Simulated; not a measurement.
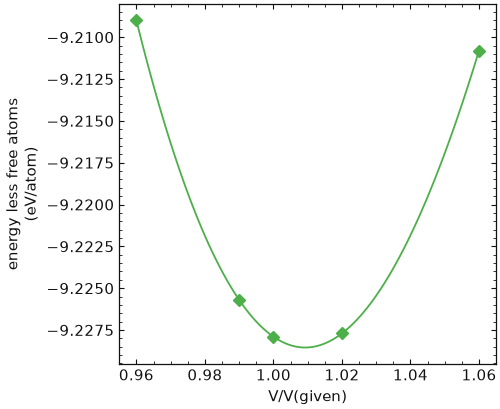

The picture above shows the energy less free atoms against V/V(given).

How it was computed, with an electronic-structure code: periodic Kohn-Sham DFT of a crystal at fixed atoms, scaled to the stated factor times the given cell; pressure positive in compression, energy less spherical unpolarised free atoms. Level: PBE.

Q: For which of these solids was it computed?
A. HfO₂, Fm-3m (No. 225), 11.2 Å³/atom
B. Ti, Fm-3m (No. 225), 16.7 Å³/atom
C. C, R-3m (No. 166), 14.6 Å³/atom
D. Si, Imma (No. 74), 13.6 Å³/atom

A: C, C: energy less free atoms from −9.2279 eV/atom to −9.2090 eV/atom, V0 14.74 Å³/atom, B0 165 GPa. The others give: Ti, energy less free atoms from −6.6593 eV/atom to −6.5971 eV/atom, V0 17.39 Å³/atom, B0 109 GPa; HfO₂, energy less free atoms from −9.1508 eV/atom to −9.1130 eV/atom; Si, energy less free atoms from −5.0987 eV/atom to −4.9332 eV/atom.

For C, limits of the calculation: the atomic fractions, and in a volume scan the shape, are frozen while scaling, which makes layered, chain and framework solids too stiff.

For HfO₂, limits of the calculation: no spin-orbit coupling on heavy atoms.

For Si, limits of the calculation: the volumes run don't bracket the minimum of the energy, so any equilibrium value is extrapolated; the atomic fractions, and in a volume scan the shape, are frozen while scaling, which makes layered, chain and framework solids too stiff.

Cost: 34 timed runs behind this took 4 s to 2.6 min of wall time each (median 57 s), on one thread of various Arm Neoverse and Intel Xeon processors. Launch command of the longest: `dft run input.yaml --threads 1 --pin off --max-ram 4096MiB --backend cpu --events-out ev --progress --plain --runs-dir out`. The hosts were shared, so the times are rough. The program was a development build.
